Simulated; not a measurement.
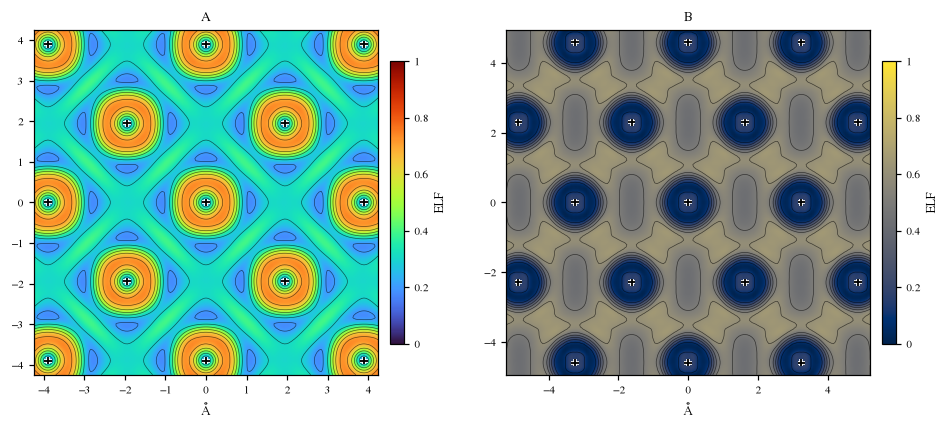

The electron localisation function of 2 systems, each on a plane through atoms (crosses mark nuclei in the plane).

All numbers below come from DFT, r2SCAN, PAW with the program's default frozen-core files, scalar-relativistic.

System 1: Re, the (100) plane of the conventional cell. Space group Fm-3m; computed without spin polarisation.

```
Re
1.0
     3.89317    0.00000    0.00000
     0.00000    3.89317    0.00000
     0.00000    0.00000    3.89317
Re
4
Direct
  0.00000 0.00000 0.00000
  0.50000 0.50000 0.00000
  0.50000 0.00000 0.50000
  0.00000 0.50000 0.50000
```

System 2: Al, the (101) plane of the conventional cell. Space group Im-3m; a cell that goes back to a database of computed crystals (as listed there, or changed since), not necessarily the ambient phase; computed pressure about −4 GPa in this cell; computed without spin polarisation.

```
Al
1.0
     3.24485    0.00000    0.00000
     0.00000    3.24485    0.00000
     0.00000    0.00000    3.24485
Al
2
Direct
  0.00000 0.00000 0.00000
  0.50000 0.50000 0.50000
```

Which map belongs to which system?

Answer. Panel A is system 1, Re: the plane holds Re. Re–Re (2.75 Å): the ELF is about 0.40 at the midpoint. Panel B is system 2, Al: the plane holds Al. Al–Al (2.81 Å): the ELF peaks at about 0.65 between the atoms.

Run times: of two timed runs behind this, the shorter needed 5.5 s of wall time and the longer 22 s, on one thread (processor not recorded). Launch command: `dft run input.yaml --threads 1 --pin off --max-ram 2048MiB --backend cpu --events-out ev --progress --plain --runs-dir out`. The program was a development build.
